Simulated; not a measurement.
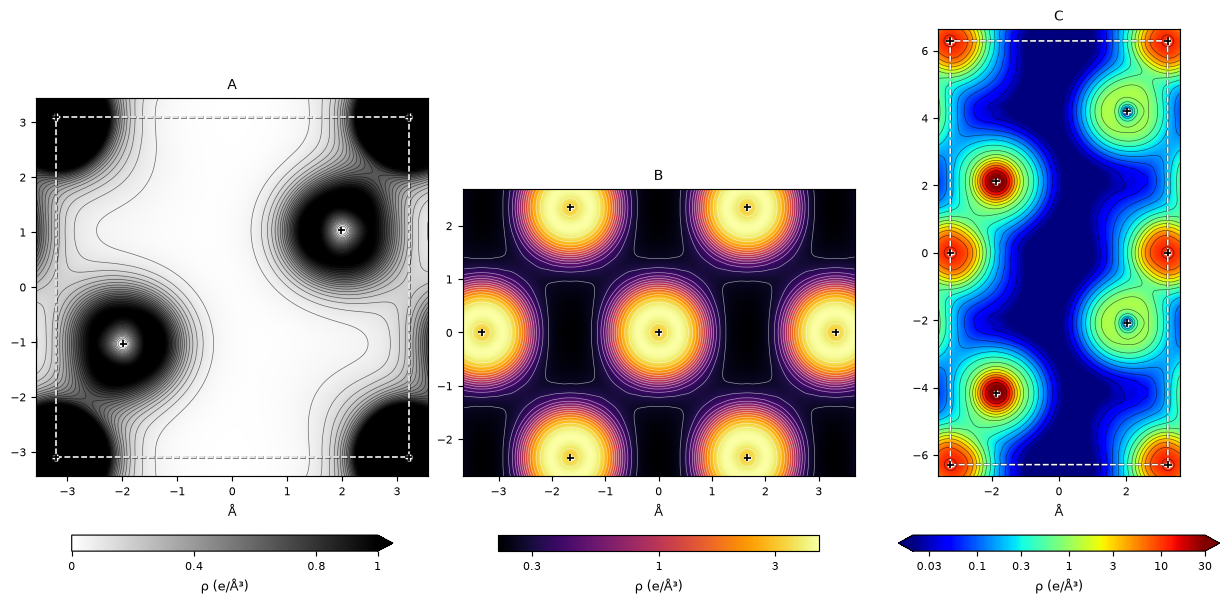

The valence electron density of 3 systems, each on a plane through atoms (crosses mark nuclei in the plane).

Computed with DFT PBE, scalar-relativistic, plane waves, PAW.

System 1: Pt3Se2S4, the (110) plane of the conventional cell. Space group C2/m; a cell that goes back to a database of computed crystals (as listed there, or changed since), not necessarily the ambient phase.

```xyz
18
Lattice="5.4452 -3.1438 0.0047 -5.4469 -9.4343 0.0000 -0.0042 0.0024 -6.4563" Properties=species:S:1:pos:R:3 pbc="T T T"
Pt    2.7226   -1.5719    0.0024
Pt   -2.7235   -4.7172    0.0000
Pt    0.9276   -4.6810    0.0024
Pt   -4.5185   -7.8262    0.0000
Pt   -0.9284   -1.6081    0.0000
Pt   -0.9293   -7.8971    0.0024
S    -0.9069   -3.6932   -1.2031
S    -0.9078   -9.9822   -1.2008
S     2.7441   -3.6571   -1.2008
S    -2.7020   -6.8023   -1.2031
Se    0.8871   -0.5121   -1.3575
Se    0.8862   -6.8012   -1.3552
S     2.6961   -5.7733   -5.2485
S    -2.7500   -8.9186   -5.2508
S     0.9018   -2.5935   -5.2508
S     0.9010   -8.8825   -5.2485
Se    4.5539   -2.6292   -5.0941
Se   -0.8921   -5.7745   -5.0964
```

System 2: PtS2, the (110) plane of the conventional cell. Space group P-3m1.

System 3: Ta, the (110) plane of the conventional cell. Space group Im-3m; a cell that goes back to a database of computed crystals (as listed there, or changed since), not necessarily the ambient phase; computed without spin polarisation.

```xyz
2
Lattice="3.3191 0.0000 0.0000 0.0000 3.3191 0.0000 0.0000 0.0000 3.3191" Properties=species:S:1:pos:R:3 pbc="T T T"
Ta    0.0000    0.0000    0.0000
Ta    1.6595    1.6595    1.6595
```

Question: Match each panel to its system.

Answer: Panel A is system 2, PtS2: the plane holds Pt and S. Pt–S (2.40 Å): the density is about 0.66 e/Å³ at the midpoint. Panel B is system 3, Ta: the plane holds Ta. Ta–Ta (2.87 Å): ρ at the midpoint is about 0.3 e/Å³. Panel C is system 1, Pt3Se2S4: the plane holds Pt, Se and S. Pt–S (2.41 Å): the density is about 0.65 e/Å³ at the midpoint.

Run times: 3 timed runs behind this (PBE cell relaxation) took 6.6 to 80 s of wall time each, on 1 to 2 threads of various Intel Xeon processors. Launch command of the longest: `dft run input.yaml --threads 2 --pin off --max-ram 5120MiB --backend cpu --events-out ev --progress --plain --runs-dir out`. The hosts were shared with other jobs. The program was a development build.
